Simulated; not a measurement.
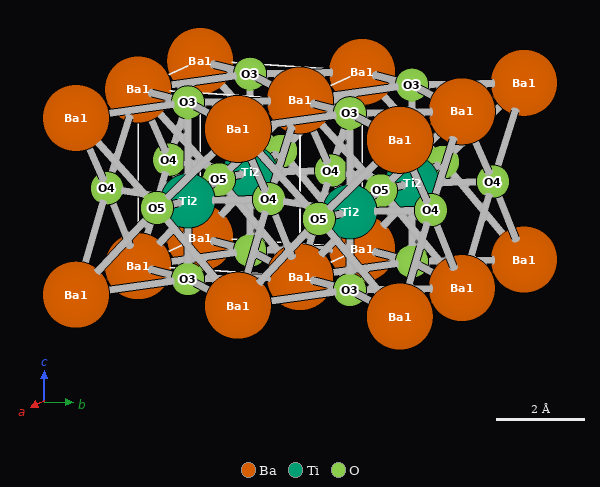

*The structure as given in the input (ball-and-stick view of the cell of the calculation, repeated 2 × 2 × 1, seen slightly off an axis; atoms are numbered from 1 in the order of the input).*

# Run report: BaTiO₃, band-structure calculation

BaTiO₃ (P4mm, 5 atoms in the cell), computed with DFT, PBE, plane waves, PAW, no spin polarisation.

The structure derives from an entry of the Crystallography Open Database. The geometry comes from this level: r2SCAN. Figures and captions count atoms from 1; the log counts them from 0 in places.

**What the program printed**
```
scf.n_extra_bands = 5 over 20 filled bands (N_el = 40.0): the run solves 25 bands
Engine: dft, aarch64-unknown-linux-gnu
Pseudopotentials: kind: paw
Pseudopotential: Ba, paw, valence charge 10, recommended cutoff 420 eV (normal), Ba.paw
Pseudopotential: Ti, paw, valence charge 12, recommended cutoff 420 eV (normal), Ti.paw
Pseudopotential: O, paw, valence charge 6, recommended cutoff 420 eV (normal), O.paw
Functional definition: PBE
  parameter kappa = 0.804
  parameter beta = 0.06672455060314922
  exchange = pbe_x(kappa = kappa, mu = beta*pi^2/3)
  correlation = pbe_c(beta = beta)
Crystal: 5 atoms, lattice volume = 64.890 Å³
Basis set: ecut = 420 eV, 1293 PW (Γ), exchange–correlation on 54×54×60 points (8 copies of the dense FFT grid, shifted against one another)
Bands: 25, of which v1, the nominal top of the filled ones, is band 20 counted from 1 (19 counted from 0)
Symmetry: 8 space group operations
Space group: P4mm (ITA 99), of the structure as read, at distance tolerance 4.0e-5 Å
k-points: 40 of 216 (time reversal used)
Non-local potential: Ba, projectors of the file, l = 0: 3, l = 1: 2, l = 2: 2, l = 3: 2
Non-local potential: Ti, projectors of the file, l = 0: 3, l = 1: 2, l = 2: 3, l = 3: 1
Non-local potential: O, projectors of the file, l = 0: 2, l = 1: 2, l = 2: 1
PAW form: soft (Blöchl's): semilocal exchange-correlation on the pseudo side does not see the compensation charge
PAW one-centre angular grid: Ba, 194 points (default); XC on 64 Gauss nodes
PAW one-centre angular grid: Ti, 590 points (default); XC on 64 Gauss nodes
PAW one-centre angular grid: O, 110 points (default); XC on 64 Gauss nodes
Initial density: superposition of atomic densities (neutral atoms: chi_scale 0, normalization atom), corrected by the library's trained network
Initial wavefunctions: pseudopotential atomic-orbital guess
Functional: x = pbe(κ = 0.804, μ = 0.2195149727645171), c = pbe(β = 0.06672455060314922)
SCF iter   1: F=—  HF=-10159.602725 eV  |F-HF|=—  |Δ(HF+E_count)|=         —  Δρ=1.51e-3  dr2=8.92e-4  ethr=1.77e-3  ⟨swp⟩=6.4  Hψ=5076  notcnv=0
preconditioner: auto → Resta (q_TF=auto, 2.517 Å⁻¹)  ε∞=5.7  [insulator: Δε(μ)=1.849 eV  Ē_g=12.054 eV  σ=0.020 eV  W_gap=1.00  n_scr=18 (ndim 8)  ℏωp=26.1 eV  f_vac=0.000  D(μ)=0.00/eV (n_scr^D=0)  ε∞_Penn≈5.7]
SCF iter   2: F=—  HF=-10159.603076 eV  |F-HF|=—  |Δ(HF+E_count)|=   3.51e-4  Δρ=7.26e-4  dr2=2.07e-4  ethr=2.23e-6  ⟨swp⟩=2.0  Hψ=2130  notcnv=0  defer=11
SCF iter   3: F=—  HF=-10159.603254 eV  |F-HF|=—  |Δ(HF+E_count)|=   1.78e-4  Δρ=1.19e-4  dr2=1.42e-5  ethr=5.18e-7  ⟨swp⟩=3.0  Hψ=1708  notcnv=0  defer=11
SCF iter   4: F=—  HF=-10159.602940 eV  |F-HF|=—  |Δ(HF+E_count)|=   3.14e-4  Δρ=4.71e-5  dr2=1.69e-6  ethr=3.54e-8  ⟨swp⟩=2.0  Hψ=1737  notcnv=0  defer=11
SCF iter   5: F=—  HF=-10159.602940 eV  |F-HF|=—  |Δ(HF+E_count)|=   7.25e-8  Δρ=1.80e-5  dr2=1.54e-7  ethr=4.21e-9  ⟨swp⟩=2.5  Hψ=1711  notcnv=0  defer=11
SCF iter   6: F=-10159.602940 eV  HF=-10159.602940 eV  |F-HF|=1.87e-10  |Δ(HF+E_count)|=   1.42e-8  Δρ=5.16e-6  dr2=1.44e-8  ethr=2.50e-10  ⟨swp⟩=11.8  Hψ=7545  notcnv=0
SCF 1 converged in 6 iterations: F = -10159.602940 eV  dr2 = 1.44e-8
  greatest PAW one-centre occupation: 0.999 electrons in one spin orbital (limit 2), on the Ti atom at site 1 (counted from 0), in its partial waves of l = 0
NSCF: frozen V_eff on 93 k-points
SCF converged after 6 iterations
Free energy (F): -10159.602940 eV
Harris-Foulkes:  -10159.602940 eV  (|F-HF|=1.87e-10)
Internal energy: -10159.602940 eV  (E = F + TS)
E sigma→0 (E₀):  -10159.602940 eV
Fermi energy:    11.239823 eV
--- Per-component energies (eV) ---
  E_band       = -145.994199
  E_kinetic    = 970.785688
  E_local      = -2132.952224  (includes V_loc(G=0)·N_el)
  E_nonlocal   = 203.816501
  E_hartree    = 833.997811
  E_xc         = -491.555661
  E_vxc        = -546.239873  (∫ρ·V_xc dr)
  E_paw        = -6744.838017  (= ΣΔE_a)
  E_vpaw       = -309.410577  (= ΣTr[D̂ρ^β])
  E_aug_tail   = 0.007449  (compensation charges beyond the density's cutoff)
  E_ewald      = -2798.864489
  E_smearing   = -0.000000  (= −TS)
  E_closure    = 0.000000  (closes the sum)
  Σ components = -10159.602940   (vs F -10159.602940, Δ=0.00e0)
--- Forces (eV/Å), atoms counted from 1 ---
  atom   1  Ba     0.00000000     0.00000000    -0.01597449
  atom   2  Ti    -0.00000000     0.00000000     0.05790736
  atom   3  O     -0.00000000     0.00000000    -0.12680749
  atom   4  O      0.00000000     0.00000000     0.04244411
  atom   5  O      0.00000000     0.00000000     0.04244411
  max |Σ_I F_I| component: 1.36e-5 eV/Å
--- Stress (GPa, compression-positive) ---
        3.116031       0.000000      -0.000000
        0.000000       3.116031       0.000000
       -0.000000       0.000000       3.268260
  P = ⅓ Tr σ = 3.1668 GPa (31.668 kbar)
--- Band table (eV; the first three rows and the last of 40) ---
  k-point 0: bands = ["-46.1827", "-22.5115", "-22.4057", "-22.4057", "-14.5720", "-6.6719", "-6.0713", "-5.9485", "0.2069", "0.2657", "0.2657", "7.8383", "7.9258", "7.9258", "8.7129", "8.7129", "9.0007", "9.6308", "9.8346", "9.8346", "12.1685", "12.6625", "12.6625", "14.4497", "14.6189"]
  k-point 1: bands = ["-46.1825", "-22.5210", "-22.4053", "-22.4053", "-14.5483", "-6.6868", "-6.0656", "-5.9421", "0.2969", "0.2969", "0.3267", "7.4171", "7.8428", "7.8428", "8.5276", "8.5276", "8.8120", "9.2139", "9.7786", "9.7786", "12.1956", "12.9809", "12.9809", "14.4464", "15.1689"]
  k-point 2: bands = ["-46.1823", "-22.5401", "-22.4045", "-22.4045", "-14.5000", "-6.7886", "-5.9673", "-5.9293", "0.3611", "0.3611", "0.5643", "6.6326", "7.6235", "7.6235", "8.2823", "8.2823", "8.4792", "8.5740", "9.6591", "9.6591", "12.2514", "13.5797", "13.5797", "14.4452", "16.0227"]
  k-point 39: bands = ["-46.1802", "-22.5429", "-22.4566", "-22.4566", "-14.3186", "-5.9628", "-5.7176", "-5.7176", "-0.4953", "-0.4953", "-0.3386", "5.8078", "6.4567", "6.4974", "7.7139", "7.7887", "7.7887", "9.9643", "9.9643", "10.2988", "14.4604", "14.4604", "14.5321", "16.6146", "16.9205"]
```

**File rho_z.tsv**
```
# z_ang	rho[e/angstrom^3]
# format = dft-planar-average/11
# lattice	3.972365231	0.000000000	0.000000000
# lattice	0.000000000	3.972365231	0.000000000
# lattice	0.000000000	0.000000000	4.112228534
# sites	5
# site	56	0.000000000	0.000000000	-0.017919497
# site	22	1.986182615	1.986182615	1.963695265
# site	8	1.986182615	1.986182615	0.142057072
# site	8	1.986182615	0.000000000	2.128667894
# site	8	0.000000000	1.986182615	2.128667894
0.000000	7.234199e-1
0.137074	7.546354e-1
0.274149	7.274754e-1
0.411223	6.448234e-1
0.548297	5.266687e-1
0.685371	4.050718e-1
0.822446	3.056377e-1
0.959520	2.401676e-1
1.096594	2.164026e-1
1.233669	2.506892e-1
1.370743	3.677754e-1
1.507817	5.815158e-1
1.644891	8.763778e-1
1.781966	1.192549e0
1.919040	1.436766e0
2.056114	1.531451e0
2.193189	1.446652e0
2.330263	1.202813e0
2.467337	8.739777e-1
2.604411	5.674588e-1
2.741486	3.589078e-1
2.878560	2.500196e-1
3.015634	2.081804e-1
3.152709	2.126807e-1
3.289783	2.506651e-1
3.426857	3.095697e-1
3.563931	3.788917e-1
3.701006	4.567161e-1
3.838080	5.486656e-1
3.975154	6.463024e-1
```

**File v_z.tsv**
```
# z_ang	v_es[eV]	v_tot[eV]
# format = dft-planar-average/11
# xc	pbe
# density_cutoff_ev	1680
# datasets	Ba=:simpson_from_first_knot:soft	Ti=:simpson_from_first_knot:soft	O=:simpson_from_first_knot:soft
# lattice	3.972365231	0.000000000	0.000000000
# lattice	0.000000000	3.972365231	0.000000000
# lattice	0.000000000	0.000000000	4.112228534
# sites	5
# site	56	0.000000000	0.000000000	-0.017919497
# site	22	1.986182615	1.986182615	1.963695265
# site	8	1.986182615	1.986182615	0.142057072
# site	8	1.986182615	0.000000000	2.128667894
# site	8	0.000000000	1.986182615	2.128667894
0.000000	7.128529e-1	-1.196232e1
0.137074	6.806787e-1	-1.199048e1
0.274149	1.436064e0	-1.096642e1
0.411223	2.874896e0	-9.014087e0
0.548297	4.768033e0	-6.427618e0
0.685371	6.895831e0	-3.519606e0
0.822446	8.843573e0	-8.420437e-1
0.959520	9.975932e0	7.876845e-1
1.096594	1.028370e1	1.294369e0
1.233669	9.829066e0	6.735578e-1
1.370743	8.899555e0	-9.780287e-1
1.507817	7.122349e0	-3.826359e0
1.644891	4.640487e0	-7.394174e0
1.781966	2.427771e0	-1.052671e1
1.919040	7.580521e-1	-1.278768e1
2.056114	-5.254827e-2	-1.385392e1
2.193189	2.478769e-1	-1.341891e1
2.330263	1.670311e0	-1.151386e1
2.467337	3.944976e0	-8.427140e0
2.604411	6.655343e0	-4.667293e0
2.741486	9.365839e0	-8.512192e-1
2.878560	1.094136e1	1.639220e0
3.015634	1.103255e1	2.080492e0
3.152709	1.039126e1	1.436064e0
3.289783	9.257829e0	9.557048e-2
3.426857	7.931978e0	-1.753746e0
3.563931	6.450097e0	-3.939555e0
3.701006	4.617852e0	-6.565134e0
3.838080	2.842849e0	-9.048538e0
3.975154	1.494272e0	-1.090651e1
```

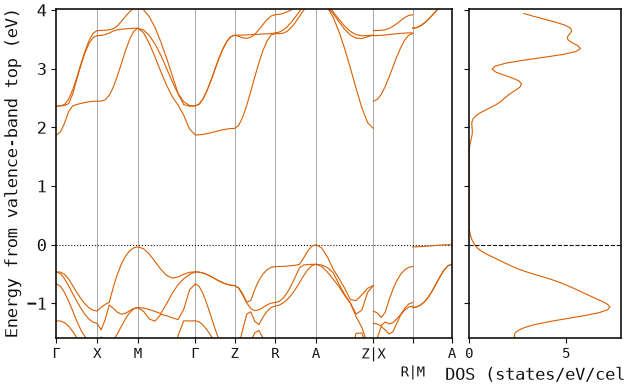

*Band structure along Γ–X–M–Γ–Z–R–A–Z|X–R|M–A and density of states (the curve is built from the levels of the k mesh with Gaussians 0.3 eV wide, which also blur the band edges), with energies from the valence-band top.*

There is a gap of 1.87 eV on this path, indirect, from A to Γ.

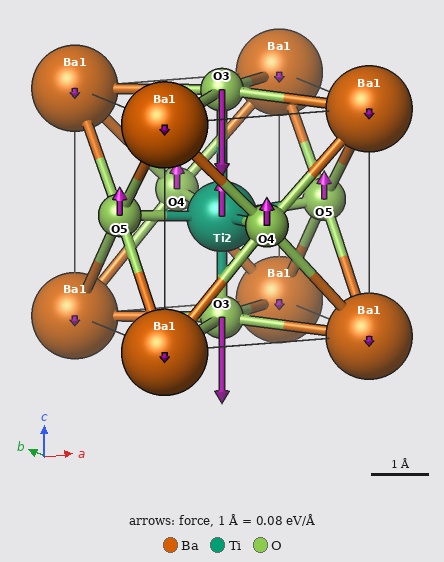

*Forces on the atoms as pink arrows (ball-and-stick view of the cell of the calculation, seen slightly off an axis; atoms are numbered from 1 in the order of the input).*

The largest act on O3 (0.13 eV/Å); Ti2 (0.06 eV/Å); O4, O5 (0.04 eV/Å). The geometry is not a stationary point of this energy.

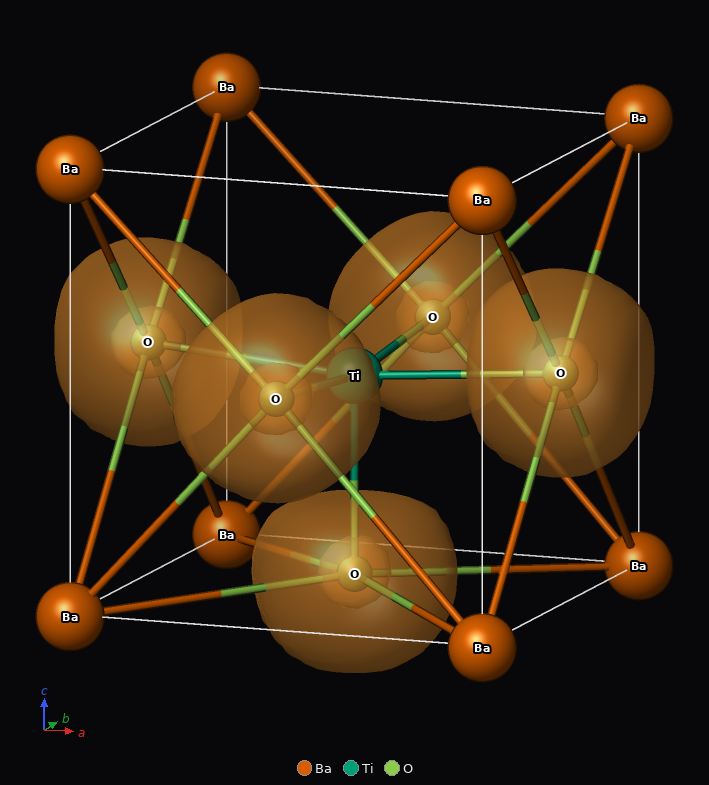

*Isosurface of the ELF at 0.65 (orange), seen slightly off an axis. Core shells and regions of very low density are left out. Sticks mark near contacts. The outline is the cell set on symmetry axes.*

Along the contacts the grid gives the following. Ti–O (1.82 Å): the ELF is about 0.30 at the midpoint. Ba–O (2.79 Å): the ELF is about 0.15 at the midpoint (a largely ionic contact). The fields are those of the smooth PAW valence density.

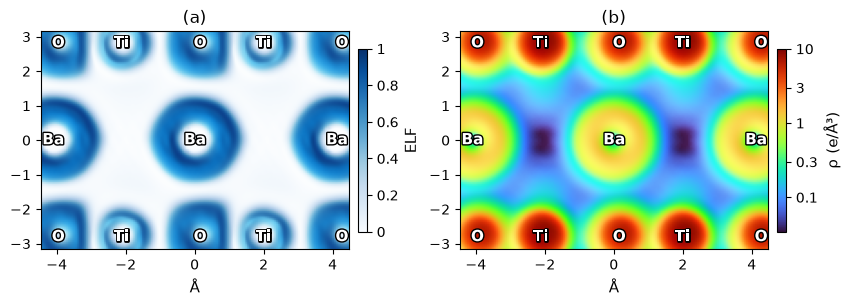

*(a) electron localisation function; (b) valence charge density (pseudo) on the (110) plane of the conventional cell.*

The section cuts through Ba, Ti and O sites. Ti–O (1.82 Å): ρ at the midpoint is about 1 e/Å³; the ELF is about 0.30 at the midpoint. Ba–O (2.81 Å): ρ at the midpoint is about 0.2 e/Å³; the ELF is about 0.15 at the midpoint, which marks a contact without a shared pair. Away from the nuclei the density in this plane falls to 0.03 e/Å³ at its lowest. The strong features right at Ba and Ti lie inside the PAW spheres (semicore, d or f shells) and say nothing about bonding.

The run was set up as follows.

**The input**
```yaml
crystal:
  lattice:
    - [3.9723652307, 0.0, 0.0]
    - [0.0, 3.9723652307, 0.0]
    - [0.0, 0.0, 4.1122285344]
  atoms:
    - { symbol: Ba, position: [0.0, 0.0, -0.0043576122] }
    - { symbol: Ti, position: [0.5, 0.5, 0.4775258109] }
    - { symbol: O, position: [0.5, 0.5, 0.0345450333] }
    - { symbol: O, position: [0.5, 0.0, 0.517643384] }
    - { symbol: O, position: [0.0, 0.5, 0.517643384] }
kpoints:
  mp_grid: { grid: [6, 6, 6] }
  band_path:
    path:
      - [[0.0, 0.0, 0.0], [0.0, 0.5, 0.0], [0.5, 0.5, -4.776854981831e-33], [0.0, 0.0, 0.0], [1.318329212618e-49, 0.0, 0.5], [1.318329212618e-49, 0.5, 0.5], [0.5, 0.5, 0.5], [1.318329212618e-49, 0.0, 0.5]]
      - [[0.0, 0.5, 0.0], [1.318329212618e-49, 0.5, 0.5]]
      - [[0.5, 0.5, -4.776854981831e-33], [0.5, 0.5, 0.5]]
    npoints: 10
hamiltonian:
  xc: pbe
scf:
  occupations: { method: fermi_dirac, width: 0.02 }
  n_extra_bands: 5
output:
  forces: true
  stress: true
  eigenvalues: true
  write_density: true
  write_potential: true
  elf: true
  volumetric_format: npy
```

Command:
```bash
dft run input.yaml --threads 4 --pin off --max-ram 7372MiB --backend cpu --events-out ev --progress --plain --runs-dir out
```

**Summary**

- outcome: converged
- space group (tolerance 0.01 Å): P4mm (99)
- electrons treated: 40
- free energy: −10159.6029 eV
- Fermi energy: 11.240 eV
- gap on the k-point mesh: 1.87 eV
- pressure: 3.17 GPa
- largest force (length of the vector): 0.127 eV/Å
- hardware: 4 threads of Arm Neoverse N1, 24 GiB of memory available, shared host
- wall time: 7.7 s (CPU time 28 s)
- peak memory: 0.43 GiB
